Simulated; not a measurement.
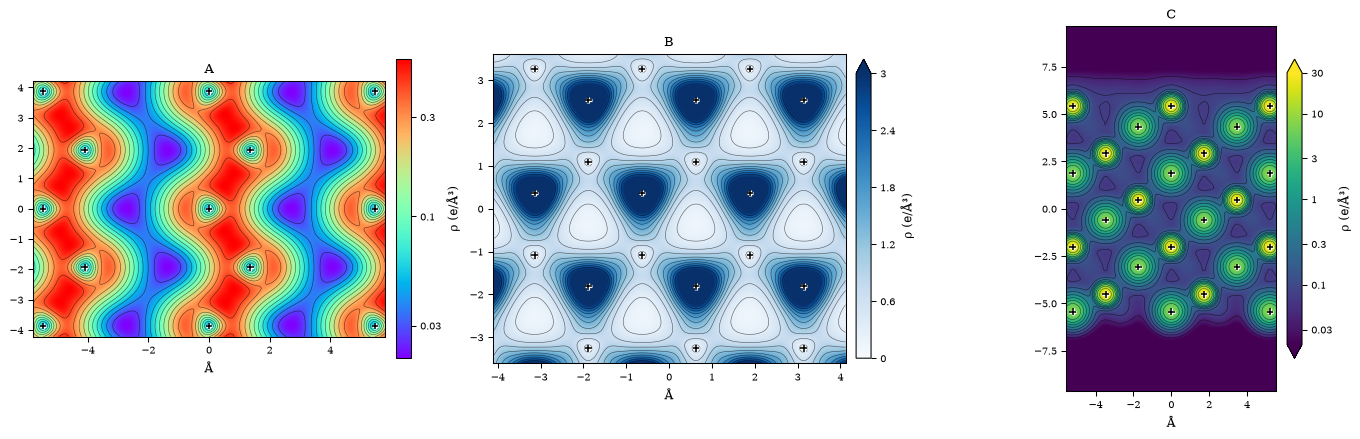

The valence pseudo-density of 3 systems, each on a plane through atoms (crosses mark nuclei in the plane).

Method: DFT PBE, scalar-relativistic, plane waves, PAW.

System 1: MgO (slab), the (110) plane of the calculation cell, a cut from vacuum to vacuum. 

System 2: BN, the (001) plane of the conventional cell. Space group R3m; a cell that goes back to a database of computed crystals (as listed there, or changed since), not necessarily the ambient phase.

```xyz
6
Lattice="2.5121 0.0000 0.0000 -1.2561 2.1756 0.0000 0.0000 0.0000 12.5379" Properties=species:S:1:pos:R:3 pbc="T T T"
B     1.2561    0.7252    4.1737
B     0.0000    1.4504    8.3530
B     0.0000    0.0000   12.5324
N     0.0000    0.0000    4.1736
N     1.2561    0.7252    8.3529
N     0.0000    1.4504   12.5321
```

System 3: Si, the (011) plane of the conventional cell. Space group Fd-3m.

Q: Match each panel to its system.

A: Panel A is system 3, Si: the plane holds Si. Si–Si (2.37 Å): ρ at the midpoint is about 0.56 e/Å³. Panel B is system 2, BN: the plane holds B and N. B–N (1.45 Å): ρ is about 1.8 e/Å³ halfway. Panel C is system 1, MgO: the plane holds O and Mg. Mg–O (1.96 Å): ρ at the midpoint is about 0.44 e/Å³.

Wall time of the runs: PBE cell relaxation (2 runs, 2 atoms), 8.6 s to 1.7 min each; PBE relaxation (10 atoms), 5.8 min. They ran on one thread of various Arm Neoverse and Intel Xeon processors. Each time covers all that its run computed. The hosts were shared, and the program was a development build.
